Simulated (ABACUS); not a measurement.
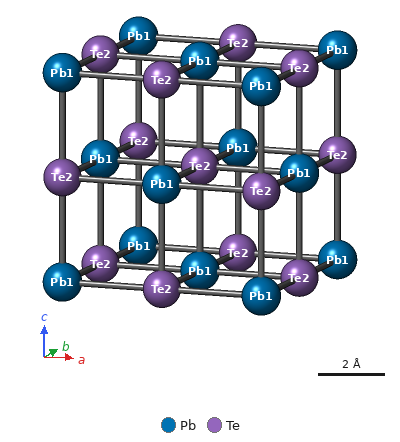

Fig. 1: The input geometry (ball-and-stick view of the cell 4 times as large as that of the calculation, set on its symmetry axes, seen slightly off an axis; atoms are numbered from 1 in the order of the input).

## Electronic-structure run of PbTe (part 1 of 2)

The run: band-structure run of PbTe (Fm-3m, 2 atoms in the cell). Method and program: Kohn-Sham DFT of a periodic cell, revPBE, PseudoDojo NC SR 0.4.1 PBE standard, no spin polarisation (ABACUS 3.10.1).

The structure derives from an entry of the Crystallography Open Database.

### The input
```python
"""ABACUS run from a structure file: ASE reads it, the script writes STRU, KPT and INPUT."""
import re
import subprocess
from ase.io import read
from ase.units import Bohr

atoms = read("POSCAR")
atoms = atoms[(-atoms.numbers).argsort(kind="stable")]  # ABACUS lists atoms element by element
pseudo = {'Pb': 'Pb.upf', 'Te': 'Te.upf'}
orbital = {}
magmoms = None
kmesh = [6, 6, 6]
params = {
    'suffix': 'TePb',
    'calculation': 'scf',
    'basis_type': 'pw',
    'pseudo_dir': './',
    'symmetry': 1,
    'dft_functional': 'revpbe',
    'ecutwfc': 83,
    'pseudo_rcut': 10,
    'nspin': 1,
    'nbands': 25,
    'ks_solver': 'dav',
    'smearing_method': 'fd',
    'smearing_sigma': 0.00367493,
    'scf_thr': 1e-08,
    'scf_nmax': 100,
    'mixing_type': 'broyden',
    'mixing_beta': 0.7,
    'cal_force': 1,
    'cal_stress': 1,
    'out_chg': 1,
    'out_pot': 2,
    'out_elf': 1,
}

symbols = atoms.get_chemical_symbols()
elements = list(dict.fromkeys(symbols))
lines = ["ATOMIC_SPECIES"] + [f"{e} {atoms.get_masses()[symbols.index(e)]:.4f} {pseudo[e]}" for e in elements]
if orbital:
    lines += ["", "NUMERICAL_ORBITAL"] + [orbital[e] for e in elements]
lines += ["", "LATTICE_CONSTANT", f"{1 / Bohr:.10f}", "", "LATTICE_VECTORS"]
lines += [" ".join(f"{x:.10f}" for x in v) for v in atoms.cell]
lines += ["", "ATOMIC_POSITIONS", "Direct"]
for e in elements:
    lines += ["", e, "0.0", str(symbols.count(e))]
    for i, p in enumerate(atoms.get_scaled_positions(wrap=False)):
        if symbols[i] == e:
            mag = "" if magmoms is None else " mag " + " ".join(str(x) for x in (magmoms[i] if isinstance(magmoms[i], list) else [magmoms[i]]))
            lines.append(" ".join(f"{x:.10f}" for x in p) + " 1 1 1" + mag)
open("STRU", "w").write("\n".join(lines) + "\n")
open("KPT", "w").write("K_POINTS\n0\nGamma\n%d %d %d 0 0 0\n" % tuple(kmesh))
open("INPUT", "w").write("INPUT_PARAMETERS\n" + "".join(f"{k:<20s}{v}\n" for k, v in params.items()))

done = subprocess.run(['mpirun', '-np', '4', 'abacus'])
if done.returncode:
    raise SystemExit(done.returncode)
log = open("OUT.TePb/running_scf.log").read()
print("final energy (eV):", re.findall(r"FINAL_ETOT_IS (\S+)", log))
```

### File POSCAR
```
TePb
1.0
    0.0000000000      3.2310000000      3.2310000000
    3.2310000000      0.0000000000      3.2310000000
    3.2310000000      3.2310000000      0.0000000000
Pb Te
1 1
Direct
    0.0000000000      0.0000000000      0.0000000000
    0.5000000000      0.5000000000      0.5000000000
```

### File INPUT
```
INPUT_PARAMETERS
suffix              TePb
calculation         scf
basis_type          pw
pseudo_dir          ./
symmetry            1
dft_functional      revpbe
ecutwfc             83
pseudo_rcut         10
nspin               1
nbands              25
ks_solver           dav
smearing_method     fd
smearing_sigma      0.00367493
scf_thr             1e-08
scf_nmax            100
mixing_type         broyden
mixing_beta         0.7
cal_force           1
cal_stress          1
out_chg             1
out_pot             2
out_elf             1
```

### File STRU
```
ATOMIC_SPECIES
Pb 207.2000 Pb.upf
Te 127.6000 Te.upf

LATTICE_CONSTANT
1.8897261258

LATTICE_VECTORS
0.0000000000 3.2310000000 3.2310000000
3.2310000000 0.0000000000 3.2310000000
3.2310000000 3.2310000000 0.0000000000

ATOMIC_POSITIONS
Direct

Pb
0.0
1
0.0000000000 0.0000000000 -0.0000000000 1 1 1

Te
0.0
1
0.5000000000 0.5000000000 0.5000000000 1 1 1
```

### File KPT
```
K_POINTS
0
Gamma
6 6 6 0 0 0
```

Launch command:
```bash
OMP_NUM_THREADS=1 python run_abacus.py > log
```

### Log
```
ABACUS v3.10.1

               Atomic-orbital Based Ab-initio Computation at UStc

 ------------------------------------------------------------------------------------

 READING GENERAL INFORMATION
                           global_out_dir = OUT.TePb/
                           global_in_card = INPUT
                               pseudo_dir = ./
                              orbital_dir =
                                    DSIZE = 4
                                    GSIZE = 1

 READING UNITCELL INFORMATION
                                    ntype = 2
                  lattice constant (Bohr) = 1.88973
              lattice constant (Angstrom) = 1

 READING ATOM TYPE 1
                               atom label = Pb
                      L=0, number of zeta = 1
                      L=1, number of zeta = 1
                      L=2, number of zeta = 1
             number of atom for this type = 1

 READING ATOM TYPE 2
                               atom label = Te
                      L=0, number of zeta = 1
                      L=1, number of zeta = 1
                      L=2, number of zeta = 1
             number of atom for this type = 1

                        TOTAL ATOM NUMBER = 2
DIRECT COORDINATES
    atom                   x                   y                   z     mag                  vx                  vy                  vz
taud_Pb1            0.0000000000        0.0000000000        0.0000000000  0.0000        0.0000000000        0.0000000000        0.0000000000
taud_Te1            0.5000000000        0.5000000000        0.5000000000  0.0000        0.0000000000        0.0000000000        0.0000000000

                          Volume (Bohr^3) = 455.237
                             Volume (A^3) = 67.4591

 Lattice vectors: (Cartesian coordinate: in unit of a_0)
                   +0              +3.231              +3.231
               +3.231                  +0              +3.231
               +3.231              +3.231                  +0
 Reciprocal vectors: (Cartesian coordinate: in unit of 2 pi/a_0)
            -0.154751           +0.154751           +0.154751
            +0.154751           -0.154751           +0.154751
            +0.154751           +0.154751           -0.154751
 The esolver type has been set to : ksdft_pw

                PAO radial cut off (Bohr) = 10

 Read in pseudopotential file is Pb.upf
                     pseudopotential type = NC
          exchange-correlation functional = PBE
                 nonlocal core correction = 1
                        valence electrons = 14
                                     lmax = 2
                           number of zeta = 3
                     number of projectors = 6
                           L of projector = 0
                           L of projector = 0
                           L of projector = 1
                           L of projector = 1
                           L of projector = 2
                           L of projector = 2
 XC functional updated to : revpbe
          exchange-correlation functional = REVPBE
                PAO radial cut off (Bohr) = 10

 Read in pseudopotential file is Te.upf
                     pseudopotential type = NC
          exchange-correlation functional = PBE
                 nonlocal core correction = 1
                        valence electrons = 16
                                     lmax = 2
                           number of zeta = 3
                     number of projectors = 6
                           L of projector = 0
                           L of projector = 0
                           L of projector = 1
                           L of projector = 1
                           L of projector = 2
                           L of projector = 2
 XC functional updated to : revpbe
          exchange-correlation functional = REVPBE
     initial pseudo atomic orbital number = 18

 SETUP THE ELECTRONS NUMBER
            electron number of element Pb = 14
      total electron number of element Pb = 14
            electron number of element Te = 16
      total electron number of element Te = 16
            AUTOSET number of electrons:  = 30
                           occupied bands = 15
                                   NBANDS = 25
                                   NLOCAL = 18

%%%%%%%%%%%%%%%%%%%%%%%%%%%%%%%%%%%%%%%%%%%%%%%%%%%%%%%%%%%%%%%%%%%%%%%%%%%%%%%%%%%%%%%%%%%%%%%%%%%%%%%%%%
 Warning: the number of valence electrons in pseudopotential > 4 for Pb: [Xe] 4f14 5d10 6s2 6p2
 Warning: the number of valence electrons in pseudopotential > 6 for Te: [Kr] 4d10 5s2 5p4
 Pseudopotentials with additional electrons can yield (more) accurate outcomes, but may be less efficient.
 If you're confident that your chosen pseudopotential is appropriate, you can safely ignore this warning.
%%%%%%%%%%%%%%%%%%%%%%%%%%%%%%%%%%%%%%%%%%%%%%%%%%%%%%%%%%%%%%%%%%%%%%%%%%%%%%%%%%%%%%%%%%%%%%%%%%%%%%%%%%

 SETUP THE PLANE WAVE BASIS
 energy cutoff for charge/potential (unit:Ry) = 332
            fft grid for charge/potential = [ 54, 54, 54 ]
                        fft grid division = [ 1, 1, 1 ]
        big fft grid for charge/potential = [ 54, 54, 54 ]
                                     nbxx = 40824
                                     nrxx = 40824

 SETUP PLANE WAVES FOR CHARGE/POTENTIAL
                    number of plane waves = 46367
                         number of sticks = 1711

 PARALLEL PW FOR CHARGE/POTENTIAL
     PROC   COLUMNS(POT)             PW
        1            427          11591
        2            428          11592
        3            428          11592
        4            428          11592
 --------------- sum -------------------
        4           1711          46367
                            number of |g| = 418
                                  max |g| = 29.9827
                                  min |g| = 0.0718435

----------- Double Check Mixing Parameters Begin ------------
mixing_type: broyden
mixing_beta: 0.7
mixing_gg0: 1
mixing_gg0_min: 0.1
mixing_ndim: 8
----------- Double Check Mixing Parameters End ------------

 LATTICE VECTORS: (CARTESIAN COORDINATE: IN UNIT OF A0)
                   +0              +3.231              +3.231
               +3.231                  +0              +3.231
               +3.231              +3.231                  +0
                       right hand lattice = 1
                                   NORM_A = 4.56932
                                   NORM_B = 4.56932
                                   NORM_C = 4.56932
                           ALPHA (DEGREE) = 60
                           BETA  (DEGREE) = 60
                           GAMMA (DEGREE) = 60

 The lattice vectors have been changed (STRU_SIMPLE.cif)

(for optimal symmetric configuration:)
                             BRAVAIS TYPE = 3
                     BRAVAIS LATTICE NAME = 03. Cubic F (face-centered)
                                    ibrav = 3
                                    IBRAV = 3
                                  BRAVAIS = FACE CENTERED CUBIC
                       LATTICE CONSTANT A = 6.462
Original cell was already a primitive cell.
                        ROTATION MATRICES = 48
              PURE POINT GROUP OPERATIONS = 48
                   SPACE GROUP OPERATIONS = 48
                              POINT GROUP = O_h
               POINT GROUP IN SPACE GROUP = O_h

 SETUP K-POINTS
                                    nspin = 1
                   Input type of k points = Monkhorst-Pack(Gamma)
                                   nkstot = 216
                       right hand lattice = 1
(for reciprocal lattice: )
                             BRAVAIS TYPE = 2
                     BRAVAIS LATTICE NAME = 02. Cubic I (body-centered)
                                    ibrav = 2
                       right hand lattice = 1
(for k-lattice: )
                             BRAVAIS TYPE = 2
                     BRAVAIS LATTICE NAME = 02. Cubic I (body-centered)
                                    ibrav = 2
                       right hand lattice = 1
                        ROTATION MATRICES = 48
                               nkstot_ibz = 16
K-POINTS REDUCTION ACCORDING TO SYMMETRY
     IBZ    DIRECT_X    DIRECT_Y    DIRECT_Z  WEIGHT  ibz2bz
       1  0.00000000  0.00000000  0.00000000  0.0046       0
       2  0.16666667  0.16666667  0.16666667  0.0370       1
       3  0.33333333  0.33333333  0.33333333  0.0370       2
       4  0.50000000  0.50000000  0.50000000  0.0185       3
       5  0.16666667  0.16666667  0.00000000  0.0278       7
       6  0.33333333  0.33333333  0.16666667  0.1111       8
       7  0.50000000  0.50000000  0.33333333  0.1111       9
       8  0.50000000  0.33333333  0.33333333  0.1111      10
       9  0.33333333  0.16666667  0.16666667  0.0556      11
      10  0.33333333  0.33333333  0.00000000  0.0278      14
      11  0.50000000  0.50000000  0.16666667  0.1111      15
      12 -0.33333333  0.33333333  0.33333333  0.0556      16
      13  0.50000000  0.50000000  0.00000000  0.0139      21
      14  0.50000000  0.33333333  0.16666667  0.1111      51
      15  0.50000000  0.33333333 -0.33333333  0.1111      52
      16  0.50000000  0.33333333 -0.16666667  0.0556      58

                               nkstot now = 16
[... K-POINTS DIRECT COORDINATES: 16 rows ...]

           k-point number in this process = 16
       minimum distributed K point number = 16
[... stars of the k points ...]

[... K-POINTS CARTESIAN COORDINATES: 16 rows ...]

[... K-POINTS DIRECT COORDINATES: 16 rows ...]

 SETUP PLANE WAVES FOR WAVE FUNCTIONS
     energy cutoff for wavefunc (unit:Ry) = 83
              fft grid for wave functions = [ 54, 54, 54 ]
                    number of plane waves = 7239
                         number of sticks = 499

 PARALLEL PW FOR WAVE FUNCTIONS
     PROC   COLUMNS(POT)             PW
        1            125           1811
        2            125           1811
        3            124           1808
        4            125           1809
 --------------- sum -------------------
        4            499           7239

 SETUP NONLOCAL PSEUDOPOTENTIALS IN PLANE WAVE BASIS
 Pb non-local projectors:
 projector 1 L=0
 projector 2 L=0
 projector 3 L=1
 projector 4 L=1
 projector 5 L=2
 projector 6 L=2
 Te non-local projectors:
 projector 1 L=0
 projector 2 L=0
 projector 3 L=1
 projector 4 L=1
 projector 5 L=2
 projector 6 L=2
      TOTAL NUMBER OF NONLOCAL PROJECTORS = 36

 Init Non-Local PseudoPotential table :
 Init Non-Local-Pseudopotential done.

                                     npwx = 1466

 Make real space PAO into reciprocal space.
       max mesh points in Pseudopotential = 1001
     dq(describe PAO in reciprocal space) = 0.01
                                    max q = 1098

 number of pseudo atomic orbitals for Pb is 3
WARNING: norm of atomic wavefunction # 3 of atomic type Pb is 0.999464, renormalized

 number of pseudo atomic orbitals for Te is 3
WARNING: norm of atomic wavefunction # 3 of atomic type Te is 0.999974, renormalized

 -------------------------------------------
 SELF-CONSISTENT
 -------------------------------------------
                                 init_chg = atomic

 PW ALGORITHM --------------- ION=   1  ELEC=   1--------------------------------
 Notice: Threshold on eigenvalues was too large.
 hsover_error=0.3 > DRHO=0.033958
 Origin diag ethr = 0.01
 New diag ethr = 0.000113193

 Density error is 0.0336434446618
                          Error Threshold = 0.000113193493709
----------------------------------------------------------
     Energy           Rydberg                 eV
----------------------------------------------------------
 E_KohnSham     -350.6568134469      -4770.9307054010
 E_Harris       -350.0634991797      -4762.8582506620
 E_Fermi        0.6915084871         9.4084556397
```
